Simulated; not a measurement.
System: In₂Au.

Space group Fm-3m; the calculation finds a residual pressure of about 6 GPa at this fixed cell. Spin-orbit coupling, left out here, splits and shifts the levels of such heavy elements, by tenths of an eV up to several eV.

```
In Au
1.0
     6.50200    0.00000    0.00000
     0.00000    6.50200    0.00000
     0.00000    0.00000    6.50200
In Au
8 4
Direct
  0.25000 0.25000 0.25000
  0.75000 0.75000 0.25000
  0.75000 0.25000 0.75000
  0.25000 0.75000 0.75000
  0.75000 0.25000 0.25000
  0.25000 0.75000 0.25000
  0.25000 0.25000 0.75000
  0.75000 0.75000 0.75000
  0.00000 0.00000 0.00000
  0.50000 0.50000 0.00000
  0.50000 0.00000 0.50000
  0.00000 0.50000 0.50000
```

Method: DFT PBE, scalar-relativistic, plane waves, PAW.

### Which states lie at the band edges, or at the Fermi level if it is a metal?

The calculation finds no gap at the Fermi level.
The states at the Fermi level: In 5p (60 %), In 5s (25 %) and Au 5d (10 %) by Löwdin projection on a minimal orbital set; in space In about 60 % and Au about 40 %. The two measures disagree here: the projection uses a minimal set of atomic orbitals, while the spatial cells share out diffuse density by volume.

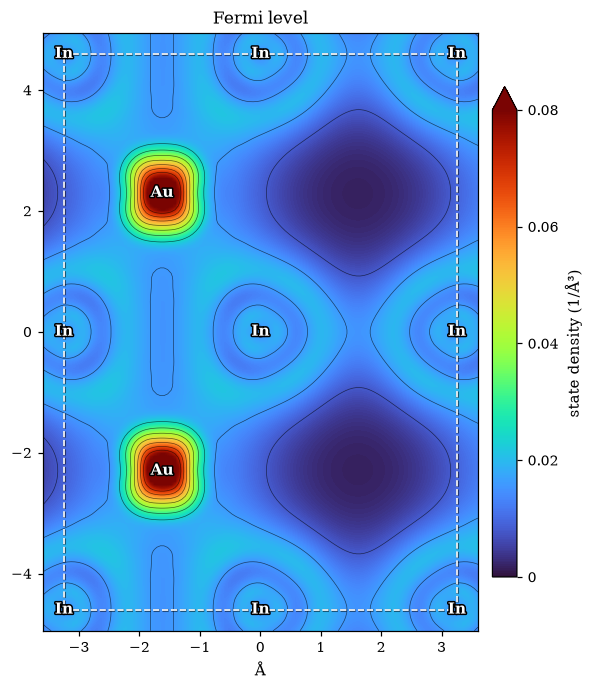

Computed densities of these states (window −0.25 to +0.25 eV about the Fermi level) on the (011) plane of the conventional cell.

In a PAW calculation such maps are meaningful between the atoms, not at the nuclei.

Cost: of two timed runs behind this (inputs of 3 atoms), the shorter took 12 s of wall time and the longer 42 s, on one thread of Arm Neoverse N1. Launch command: `dft run input.yaml --threads 1 --pin off --max-ram 2560MiB --backend cpu --events-out ev --progress --plain --runs-dir out`. The hosts were shared, so the times are rough. The program was a development build.
